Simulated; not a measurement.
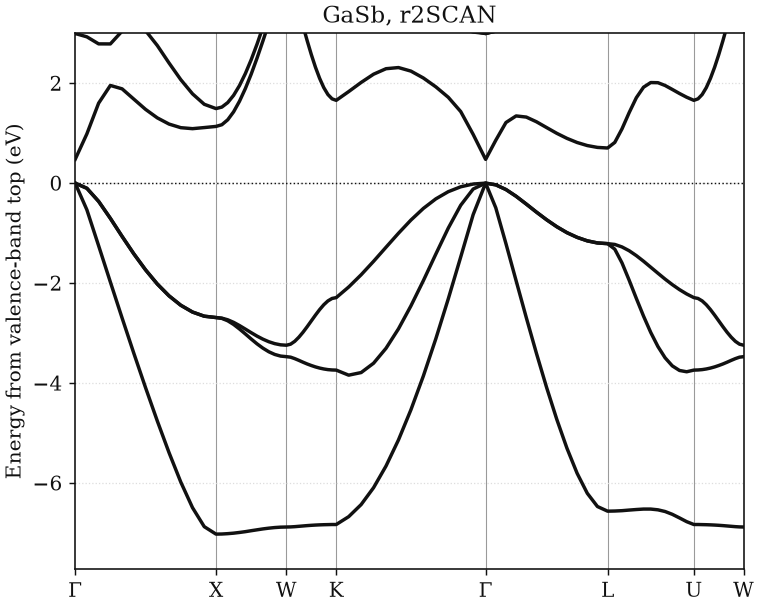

Band structure of zincblende GaSb, space group F-43m (No. 216), 2 atoms in the primitive cell (cubic a = 6.118 Å). Method: r2SCAN, all-electron LAPW, no spin polarisation, no spin-orbit coupling, 8×8×8 k mesh, Fermi-Dirac smearing of 0.05 eV. Energies are counted from the top of the valence band. The path runs straight from each named point to the next.

The bands leave a gap. The gap along this path is 0.47 eV and direct: both edges lie at Γ. Three bands meet at the valence-band top at Γ: it is triply degenerate (spin aside). The direct gaps are 0.47 eV at Γ, 1.91 eV at L and 3.95 eV at K.

Spin-orbit coupling is left out, which matters for Sb. LDA, GGA and most meta-GGA functionals understate gaps.

The r2SCAN band structure behind this (2 atoms in its input) took 67 s on one thread of Intel Xeon at 2.5 GHz (Skylake/Cascade Lake), with a peak memory of 0.4 GiB. The host was shared, so the time is rough. The program was a development build.
